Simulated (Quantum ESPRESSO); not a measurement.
# Energy of CeO$_{2}$ along an even scaling of the cell

System: CeO$_{2}$ (Fm-3m, 3 atoms in the cell).
Method: Kohn-Sham DFT of a periodic cell, PBE with D3(BJ), SSSP 1.3 efficiency PBE, spin-polarised (Quantum ESPRESSO 7.5).

The 7 runs differ only in the geometry, by an even scaling of the cell at fixed fractional positions. The structure derives from an entry of the Crystallography Open Database.

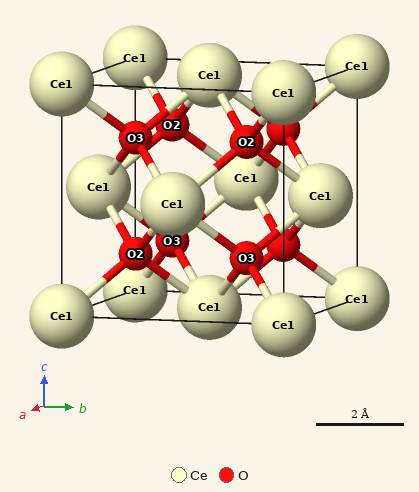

Figure 1. The structure of run 4 (ball-and-stick view of the cell 4 times as large as that of the calculation, set on its symmetry axes, seen slightly off an axis; atoms are numbered from 1 in the order of the input).

## Input of run 4
```
&CONTROL
  calculation = 'scf'
  prefix = 'pwscf'
  outdir = './tmp'
  pseudo_dir = './pseudo'
  tprnfor = .true.
  tstress = .true.
  disk_io = 'nowf'
/
&SYSTEM
  ibrav = 0
  nat = 3
  ntyp = 2
  ecutwfc = 55
  ecutrho = 440
  nbnd = 22
  occupations = 'smearing'
  smearing = 'fd'
  degauss = 0.00367493
  nspin = 2
  starting_magnetization(1) = 0.0833
  starting_magnetization(2) = 0
  vdw_corr = 'grimme-d3'
  dftd3_version = 4
/
&ELECTRONS
  conv_thr = 6d-10
  electron_maxstep = 120
  mixing_beta = 0.3
/
ATOMIC_SPECIES
Ce   140.1160 Ce.paw.z_12.atompaw.wentzcovitch.v1.2.upf
O     15.9990 O.pbe-n-kjpaw_psl.0.1.UPF
CELL_PARAMETERS angstrom
   0.0000000000    2.7036500000    2.7036500000
   2.7036500000    0.0000000000    2.7036500000
   2.7036500000    2.7036500000    0.0000000000
ATOMIC_POSITIONS crystal
Ce     0.0000000000    0.0000000000    0.0000000000
O      0.7500000000    0.7500000000    0.7500000000
O      0.2500000000    0.2500000000    0.2500000000
K_POINTS automatic
9 9 9 0 0 0
```

Command:
```bash
OMP_NUM_THREADS=1 pw.x -in pw.in > pw.out
```

Lattice vectors (Å) and fractional positions of run 4:
```
   0.000000    2.703650    2.703650
   2.703650    0.000000    2.703650
   2.703650    2.703650    0.000000
Ce  0.000000  0.000000  0.000000
O   0.750000  0.750000  0.750000
O   0.250000  0.250000  0.250000
```

Run 2 differs from it as follows:
```diff
-   0.0000000000    2.7036500000    2.7036500000
-   2.7036500000    0.0000000000    2.7036500000
-   2.7036500000    2.7036500000    0.0000000000
+   0.0000000000    2.6671097099    2.6671097099
+   2.6671097099    0.0000000000    2.6671097099
+   2.6671097099    2.6671097099    0.0000000000
```

## Results, with one run withheld

```tsv
run	volume per atom (Å³)	free energy per atom, from the lowest run given (meV)	pressure (GPa)	gap on the mesh (eV)
1	12.385	54.82	17.61	2.20
2	12.648	?	?	?
3	12.912	12.94	7.84	2.08
4	13.175	3.22	3.69	2.02
5	13.439	0.00	−0.04	1.96
6	13.702	2.61	−3.39	1.90
7	13.966	10.44	−6.40	1.84
```

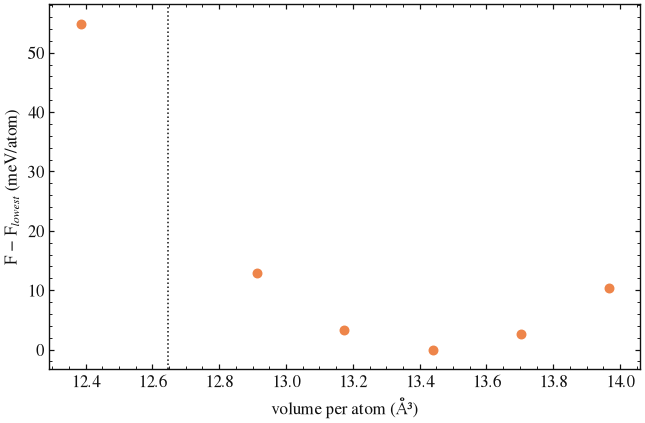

Figure 2. Free energy per atom of the runs given; the dotted line marks run 2.

What should run 2 give?

A cubic polynomial in V^(−2/3) (the Birch–Murnaghan form), fitted to the 6 runs given, misses them by at most 0.02 meV per atom. With x = V^(−2/3) − 0.17863 Å⁻², it reads F = 1.764 + 1962.9 x + 5.4707e+05 x² + 6.9939e+05 x³ (meV per atom). At run 2 it gives 29.89 meV per atom, and the run itself gives 29.86. The slope of the fit gives a pressure −dF/dV of 12.66 GPa there, and the run prints 12.46 GPa. The two needn't agree exactly: the fit is approximate, and the printed stress carries an error of its own. The fit has its minimum at 13.448 Å³ per atom, where V d²F/dV² gives 180 GPa: the bulk modulus at this level, since symmetry fixes the shape and the positions. The gap on the mesh goes, without turning, from 2.20 eV in run 1 to 1.84 eV in run 7; run 2 has 2.14 eV. These are gaps of this functional on this mesh, which can miss the band edges; they aren't the measured gap.

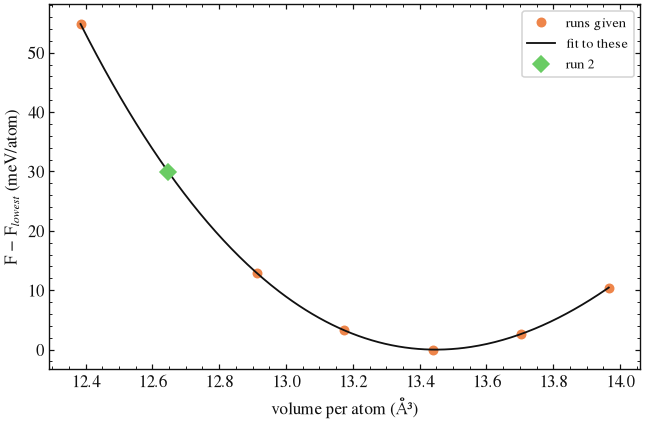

Figure 3. The fit and the withheld run.

## Some lines of the output (run 2)
```
[...]
     total energy              =    -565.88354362 Ry
     total energy              =    -565.88399237 Ry
     total energy              =    -565.88329972 Ry
     total energy              =    -565.88351443 Ry
     total energy              =    -565.88353865 Ry
     total energy              =    -565.88354361 Ry
     total energy              =    -565.88353990 Ry
     total energy              =    -565.88354050 Ry
     total energy              =    -565.88354077 Ry
     the Fermi energy is    12.7012 ev
!    total energy              =    -565.88354077 Ry
     The total energy is F=E-TS. E is the sum of the following terms:
     Computing stress (Cartesian axis) and pressure
          total   stress  (Ry/bohr**3)                   (kbar)     P=      124.62
```

Notes: Semilocal DFT without U tends to delocalise the f electrons of such compounds and to underestimate the gap.

Run times: 7 timed runs behind this (PBE+D3(BJ) single point; inputs of 3 atoms) took 1.8 to 2.8 min of wall time each (median 2.1 min), on one thread of Intel Xeon Platinum 8488C (Sapphire Rapids). The hosts were shared, so the times are rough.
